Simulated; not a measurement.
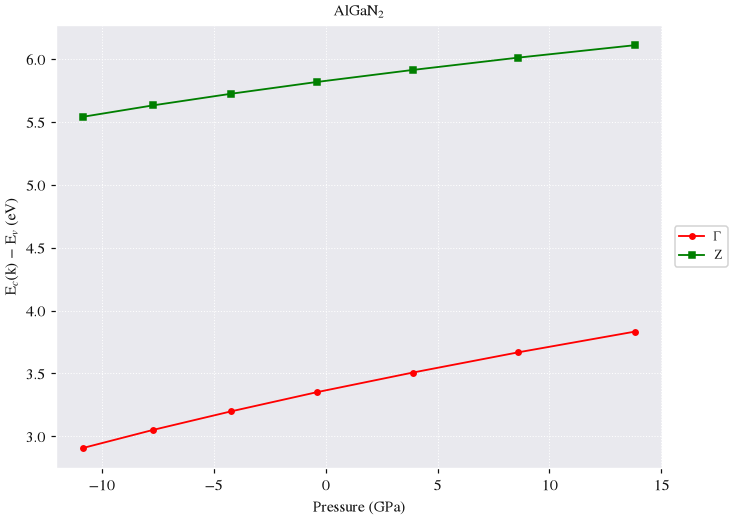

Lowest conduction level at each named k point, counted from the valence-band top at Γ.

System: AlGaN₂, space group P-4m2 (No. 115), 4 atoms in the cell. The cell is scaled at fixed shape and fractional positions. At 10.91 Å³/atom, a = 3.141 Å, c = 4.424 Å (tetragonal axes). Method: r2SCAN, built-in PAW, no spin polarisation, no spin-orbit coupling, 9×9×6 k mesh, 500 eV cutoff, Fermi-Dirac smearing of 0.05 eV.

How does each level move from −10.8 GPa to 13.8 GPa?

Γ rises by 0.92 eV and Z rises by 0.57 eV.

Which of these conduction levels is lowest, and does that change?

The lowest is the one at Γ, over the whole range, so among these points the gap stays direct.

What are the pressure coefficients?

Straight lines through the points have slopes of +37 at Γ and +23 at Z (meV per GPa). The points bend away from straight lines by up to 0.03 eV, so these are means over the range.

The values:
| pressure | Γ (eV) | Z (eV) | volume (Å³/atom) |
| --- | --- | --- | --- |
| −10.8 GPa | 2.91 | 5.54 | 11.57 |
| −7.7 GPa | 3.05 | 5.63 | 11.35 |
| −4.2 GPa | 3.20 | 5.72 | 11.13 |
| −0.4 GPa | 3.35 | 5.82 | 10.91 |
| 3.9 GPa | 3.51 | 5.91 | 10.69 |
| 8.6 GPa | 3.67 | 6.01 | 10.47 |
| 13.8 GPa | 3.83 | 6.11 | 10.26 |

The PAW data sets were made with another functional. LDA, GGA and most meta-GGA functionals understate gaps. The cell comes from a database of computed structures, and whether it is the stable form of this composition wasn't checked.

Wall-clock times with 4 atoms in the input: r2SCAN single point (6 runs), 6.1 to 7.7 s each; r2SCAN band structure, 16 s. They ran on 2 threads of Arm Neoverse V1. Launch command: `dft run input.yaml --threads 2 --pin off --max-ram 5632MiB --backend cpu --events-out ev --progress --plain --runs-dir out`. Each time covers all that its run computed. The hosts were shared, and the program was a development build.
